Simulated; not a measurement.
System: ScAl, space group Pm-3m (No. 221).

Structure:
```
CELL_PARAMETERS angstrom
3.31038 0.00000 0.00000
0.00000 3.31038 0.00000
0.00000 0.00000 3.31038
ATOMIC_POSITIONS crystal
Sc 0.50000 0.50000 0.50000
Al 0.00000 0.00000 0.00000
```

Calculation: mode Grüneisen parameters, minus d ln(frequency) over d ln(volume), from cells at 0.98 and 1.02 times the rest volume with shape and atoms relaxed, modes matched by rank; plane waves with PAW datasets, Γ-centred k mesh. Level: LDA, no spin polarisation.

wave cutoff 420 eV; k mesh 12×12×12; occupations Fermi–Dirac; smearing width 0.15 eV; phonon method linear response; q mesh 2×2×2.

What does the calculation give for the mode Grüneisen parameters against frequency?

They run from 0.96 to 2.99; none is negative, so every mode shown stiffens under compression.

| at | frequency (cm⁻¹) | γ |
| --- | --- | --- |
| (0 0 0) | 295.0 | 1.61 |
| (0 0 0) | 295.0 | 1.61 |
| (0 0 0) | 295.0 | 1.61 |
| (0 0 −0.5) | 189.3 | 1.48 |
| (0 0 −0.5) | 189.3 | 1.48 |
| (0 0 −0.5) | 244.1 | 1.57 |
| (0 0 −0.5) | 245.2 | 1.55 |
| (0 0 −0.5) | 250.6 | 1.52 |
| (0 0 −0.5) | 250.6 | 1.52 |
| (0 −0.5 −0.5) | 53.5 | 2.99 |
| (0 −0.5 −0.5) | 53.5 | 2.99 |
| (0 −0.5 −0.5) | 170.1 | 0.96 |
| (0 −0.5 −0.5) | 268.0 | 1.44 |
| (0 −0.5 −0.5) | 351.2 | 1.60 |
| (0 −0.5 −0.5) | 351.2 | 1.60 |
| (−0.5 −0.5 −0.5) | 237.5 | 1.82 |
| (−0.5 −0.5 −0.5) | 237.5 | 1.82 |
| (−0.5 −0.5 −0.5) | 237.5 | 1.82 |
| (−0.5 −0.5 −0.5) | 279.3 | 1.52 |
| (−0.5 −0.5 −0.5) | 279.3 | 1.52 |
| (−0.5 −0.5 −0.5) | 279.3 | 1.52 |

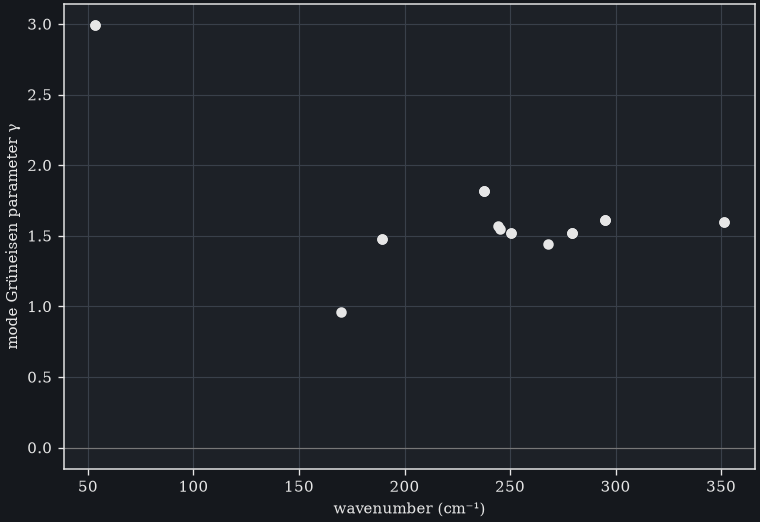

Note: metal sensitive to the k mesh.

Wall time of the runs: LDA single point (2 runs, 2 atoms), 2.6 to 3.4 s each on one thread of AMD EPYC (Zen 3); LDA cell relaxation (2 atoms), 7.9 s on one thread of Intel Xeon Platinum 8375C (Ice Lake); LDA phonon run (3 runs), 53 to 61 s each on 2 threads of virtual AMD Turin (Zen 5). Each time covers all that its run computed. The hosts were shared, so the times are rough. The program was a development build.
